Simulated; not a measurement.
## Band-structure calculation of Mg2NiH4 (part 2 of 2)

Continued. System: Mg2NiH4 (C2/c, 28 atoms in the cell). Method: DFT PBEsol, scalar-relativistic, plane waves, PAW, no spin polarisation; cutoff 420 eV, 6×6×6 k-mesh, Gaussian smearing of 0.02 eV. The structure derives from a Materials Project entry.

## Output, continued
```
  k-point 1: bands = ["-95.8748", "-95.8747", "-95.8747", "-95.8747", "-68.3610", "-68.3602", "-68.3601", "-68.3594", "-68.3192", "-68.3184", "-68.1919", "-68.1911", "-56.4682", "-56.4682", "-56.4682", "-56.4682", "-56.4416", "-56.4416", "-56.4416", "-56.4416", "-56.3706", "-56.3706", "-56.3706", "-56.3706", "-35.3353", "-35.3319", "-35.3314", "-35.3277", "-35.3113", "-35.3093", "-35.3003", "-35.2999", "-35.2797", "-35.2788", "-35.2755", "-35.2739", "-35.2726", "-35.2708", "-35.2613", "-35.2567", "-35.2552", "-35.2518", "-35.1408", "-35.1395", "-35.1392", "-35.1376", "-35.1346", "-35.1233", "-2.4430", "-0.2198", "-0.0243", "0.2848", "0.8290", "0.8937", "1.0573", "1.4197", "1.5850", "1.7755", "1.9680", "2.0394", "2.5587", "2.6014", "2.8567", "2.9740", "4.3008", "4.4400", "4.5213", "4.5565", "4.6904", "4.7199", "4.7783", "5.0429", "5.0568", "5.0874", "5.2711", "5.2713", "5.4790", "5.5524", "5.5663", "5.6422", "5.7539", "6.1297", "6.6219", "6.6272", "8.5218", "8.9519", "9.4351", "9.6385", "10.1998", "10.2644", "10.8322", "10.8452", "11.1004", "11.2198", "11.4947", "11.6700", "12.0511", "12.1334", "12.3140", "12.6603", "12.9411", "13.1931", "13.4765", "13.6867", "14.3222", "14.4750", "14.8927", "14.9038", "15.3147", "15.6441", "15.8008", "16.1694", "16.2930", "16.4216", "16.4783", "16.8595", "17.2406", "17.2459", "17.5946", "17.6982", "17.9076", "18.0491", "18.5294", "19.0511", "19.1774", "19.2882", "19.4742", "19.5260", "19.7699", "19.9199", "20.1774", "20.4117", "20.4284", "20.4726", "20.8227", "20.8635", "21.0671", "21.4853", "21.8557", "21.9524", "22.4498", "22.4748", "22.8507", "22.9365", "23.1193", "23.5306", "24.1464", "24.2764", "24.4168", "24.5241", "24.6064", "24.9844", "25.0344", "25.2659"]
  k-point 2: bands = ["-95.8748", "-95.8747", "-95.8747", "-95.8747", "-68.3608", "-68.3603", "-68.3600", "-68.3596", "-68.3190", "-68.3186", "-68.1917", "-68.1913", "-56.4682", "-56.4682", "-56.4682", "-56.4682", "-56.4416", "-56.4416", "-56.4416", "-56.4416", "-56.3706", "-56.3706", "-56.3706", "-56.3706", "-35.3343", "-35.3321", "-35.3306", "-35.3283", "-35.3091", "-35.3077", "-35.3028", "-35.3021", "-35.2796", "-35.2791", "-35.2743", "-35.2738", "-35.2725", "-35.2711", "-35.2599", "-35.2563", "-35.2557", "-35.2541", "-35.1406", "-35.1398", "-35.1377", "-35.1374", "-35.1334", "-35.1262", "-2.1249", "-0.9440", "-0.1120", "0.0788", "0.8370", "1.1695", "1.2413", "1.3714", "1.8307", "1.8802", "1.9966", "2.1123", "2.4107", "2.5217", "2.8624", "2.9460", "4.5359", "4.5370", "4.5752", "4.6080", "4.6751", "4.7040", "4.8272", "4.9789", "4.9806", "5.0318", "5.2225", "5.3511", "5.5435", "5.5988", "5.6605", "5.7461", "5.7533", "6.0254", "6.3322", "6.5915", "8.3987", "9.2372", "9.2471", "9.9896", "10.2214", "10.4545", "10.5578", "11.0057", "11.0609", "11.3054", "11.4173", "11.6797", "12.0836", "12.2270", "12.2595", "12.9652", "12.9770", "13.4138", "13.4429", "13.9078", "14.1243", "14.2200", "14.3748", "14.7323", "15.1226", "15.1887", "15.4276", "15.4686", "15.7196", "15.8240", "16.2920", "16.5668", "16.9407", "17.0220", "17.3701", "17.8113", "18.1028", "18.4834", "18.5057", "18.8349", "18.9212", "19.3171", "19.6060", "20.1134", "20.1675", "20.6767", "20.7589", "20.8885", "21.0363", "21.0412", "21.3236", "21.6465", "21.7616", "22.0938", "22.1552", "22.3678", "22.6055", "22.6722", "22.9124", "23.0137", "23.3913", "23.5899", "23.7960", "23.8857", "24.0722", "24.0751", "24.5356", "24.6646", "25.0520", "25.2228"]
  k-point 67: bands = ["-95.8747", "-95.8747", "-95.8747", "-95.8747", "-68.3606", "-68.3606", "-68.3598", "-68.3598", "-68.3188", "-68.3188", "-68.1915", "-68.1915", "-56.4682", "-56.4682", "-56.4682", "-56.4682", "-56.4416", "-56.4416", "-56.4416", "-56.4416", "-56.3706", "-56.3706", "-56.3706", "-56.3706", "-35.3331", "-35.3331", "-35.3293", "-35.3293", "-35.3061", "-35.3061", "-35.3050", "-35.3050", "-35.2794", "-35.2794", "-35.2737", "-35.2737", "-35.2720", "-35.2720", "-35.2576", "-35.2576", "-35.2557", "-35.2557", "-35.1402", "-35.1402", "-35.1373", "-35.1373", "-35.1301", "-35.1301", "-1.5116", "-1.5116", "-0.3177", "-0.3177", "0.9393", "0.9393", "1.5446", "1.5446", "1.6941", "1.6941", "2.3531", "2.3531", "2.4925", "2.4925", "2.9124", "2.9124", "4.4933", "4.4933", "4.6460", "4.6460", "4.7639", "4.7639", "4.9039", "4.9039", "5.0816", "5.0816", "5.2842", "5.2842", "5.4508", "5.4508", "5.8672", "5.8672", "6.0702", "6.0702", "6.1987", "6.1987", "8.7542", "8.7542", "9.4599", "9.4599", "10.1413", "10.1413", "10.7963", "10.7963", "11.1442", "11.1442", "11.6229", "11.6229", "12.0309", "12.0309", "12.5153", "12.5153", "12.8453", "12.8453", "13.1950", "13.1950", "14.3166", "14.3166", "14.8065", "14.8065", "15.3432", "15.3432", "15.6023", "15.6023", "15.9322", "15.9322", "17.1570", "17.1570", "17.4238", "17.4238", "17.5187", "17.5187", "18.5133", "18.5133", "19.0100", "19.0100", "19.6383", "19.6383", "19.9830", "19.9830", "20.1683", "20.1683", "20.4986", "20.4986", "20.5724", "20.5724", "21.2904", "21.2904", "21.4428", "21.4428", "22.0023", "22.0023", "22.4035", "22.4035", "23.1552", "23.1552", "23.4174", "23.4174", "23.7412", "23.7412", "24.0157", "24.0157", "24.2710", "24.2710", "24.7960", "24.7960"]
--- Löwdin populations: 28 sites ---
  site symbol       q [e]
     0     Mg      8.7366
     1     Mg      8.7366
     2     Mg      8.7366
     3     Mg      8.7366
     4     Mg      8.8116
     5     Mg      8.8116
     6     Mg      8.7392
     7     Mg      8.7392
     8     Ni     17.8288
     9     Ni     17.8288
    10     Ni     17.8288
    11     Ni     17.8288
    12      H      1.5075
    13      H      1.5075
    14      H      1.5075
    15      H      1.5075
    16      H      1.4639
    17      H      1.4639
    18      H      1.4639
    19      H      1.4639
    20      H      1.4784
    21      H      1.4784
    22      H      1.4784
    23      H      1.4784
    24      H      1.4708
    25      H      1.4708
    26      H      1.4708
    27      H      1.4708
  spilling = 0.017587 (of n_electrons = 168.000000)
```

## File populations.tsv
```
# site	symbol	l	j	q
# orbitals = lowdin
# n_electrons = 168.000000
# spilling = 0.017587
0	Mg	0_2S	-	1.997954
0	Mg	0_3S	-	0.738715
0	Mg	1_2P	-	5.999920
1	Mg	0_2S	-	1.997954
1	Mg	0_3S	-	0.738715
1	Mg	1_2P	-	5.999920
2	Mg	0_2S	-	1.997954
2	Mg	0_3S	-	0.738715
2	Mg	1_2P	-	5.999920
3	Mg	0_2S	-	1.997954
3	Mg	0_3S	-	0.738715
3	Mg	1_2P	-	5.999920
4	Mg	0_2S	-	1.998117
4	Mg	0_3S	-	0.813545
4	Mg	1_2P	-	5.999924
5	Mg	0_2S	-	1.998117
5	Mg	0_3S	-	0.813545
5	Mg	1_2P	-	5.999924
6	Mg	0_2S	-	1.998033
6	Mg	0_3S	-	0.741285
6	Mg	1_2P	-	5.999925
7	Mg	0_2S	-	1.998033
7	Mg	0_3S	-	0.741285
7	Mg	1_2P	-	5.999925
8	Ni	0_3S	-	1.990844
8	Ni	0_4S	-	0.699895
8	Ni	1_3P	-	5.997726
8	Ni	2_3D	-	9.140377
9	Ni	0_3S	-	1.990844
9	Ni	0_4S	-	0.699895
9	Ni	1_3P	-	5.997726
9	Ni	2_3D	-	9.140377
10	Ni	0_3S	-	1.990844
10	Ni	0_4S	-	0.699895
10	Ni	1_3P	-	5.997726
10	Ni	2_3D	-	9.140377
11	Ni	0_3S	-	1.990844
11	Ni	0_4S	-	0.699895
11	Ni	1_3P	-	5.997726
11	Ni	2_3D	-	9.140377
12	H	0_1S	-	1.507462
13	H	0_1S	-	1.507462
14	H	0_1S	-	1.507462
15	H	0_1S	-	1.507462
16	H	0_1S	-	1.463879
17	H	0_1S	-	1.463879
18	H	0_1S	-	1.463879
19	H	0_1S	-	1.463879
20	H	0_1S	-	1.478362
21	H	0_1S	-	1.478362
22	H	0_1S	-	1.478362
23	H	0_1S	-	1.478362
24	H	0_1S	-	1.470785
25	H	0_1S	-	1.470785
26	H	0_1S	-	1.470785
27	H	0_1S	-	1.470785
```

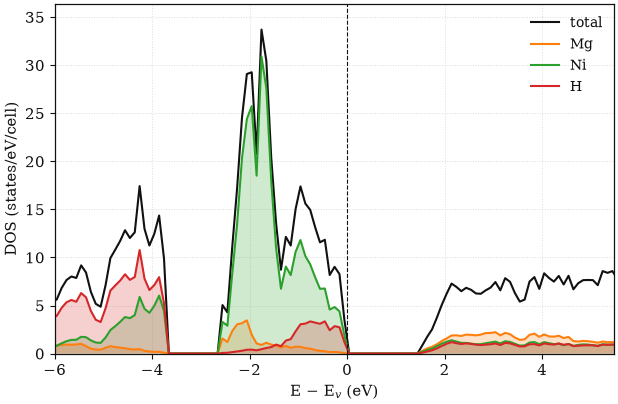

*Density of states (projected on Löwdin-orthogonalised atomic shells), with energies from the valence-band top.*

There is a gap of 1.48 eV on the k-point mesh.

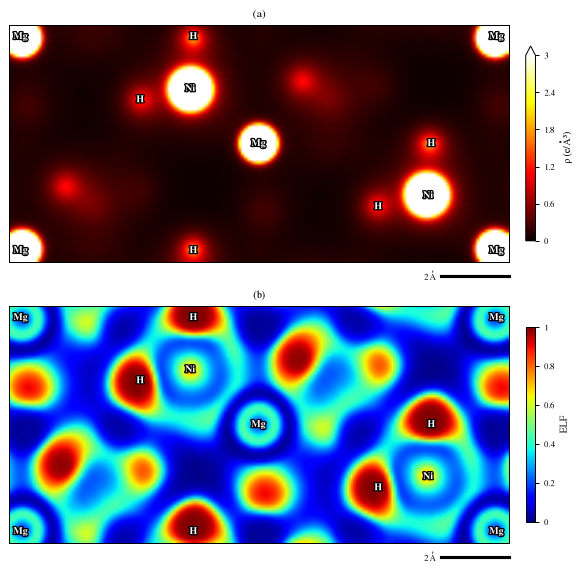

*(a) valence charge density (pseudo); (b) ELF on the (001) plane of the conventional cell.*

Ni–H (1.55 Å): the density is about 1.3 e/Å³ at the midpoint, with its minimum of 0.74 e/Å³ about 1.0 Å from Ni; the ELF climbs to about 1 towards the hydrogen, as it does in any bond to H. Away from the nuclei the density in this plane falls to 0.02 e/Å³ at its lowest. The strong features right at Ni lie inside the PAW spheres (semicore, d or f shells) and say nothing about bonding. The plotted fields are those of the smooth pseudo-waves, so they aren't physical inside the PAW spheres.

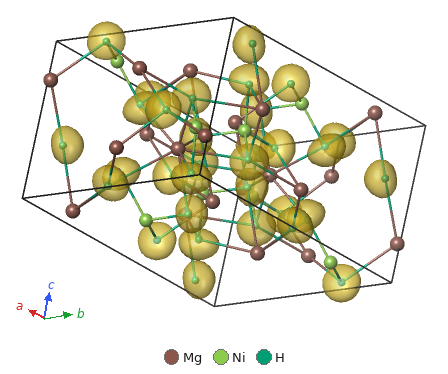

*Isosurface of the ELF at 0.9 (yellow), seen at an oblique angle. Only the valence region is drawn (cores and ρ < 0.01 e/Å³ removed). Sticks mark near contacts. The outline is the cell set on symmetry axes.*

The ELF exceeds this value in 32 regions around hydrogen nuclei, counted in one cell of 56 atoms.  Values along some short contacts: Ni–H (1.54 Å): the ELF climbs to about 1 towards the hydrogen. Mg–H (2.02 Å): the ELF climbs to about 1 towards the hydrogen.

## Summary

- outcome: converged
- space group (tolerance 0.01 Å): C2/c (15)
- electrons treated: 168
- free energy: −38774.6247 eV
- Fermi energy: 7.486 eV
- gap on the k-point mesh: 1.48 eV
- gap on the band path: 1.52 eV
- pressure: −0.01 GPa
- largest force (length of the vector): 0.003 eV/Å
- hardware: 8 threads of Intel Xeon @ 2.50GHz (Skylake/Cascade Lake), 189 GiB of memory available, shared host
- wall time: 3.1 min (CPU time 23 min)
- peak memory: 5.1 GiB
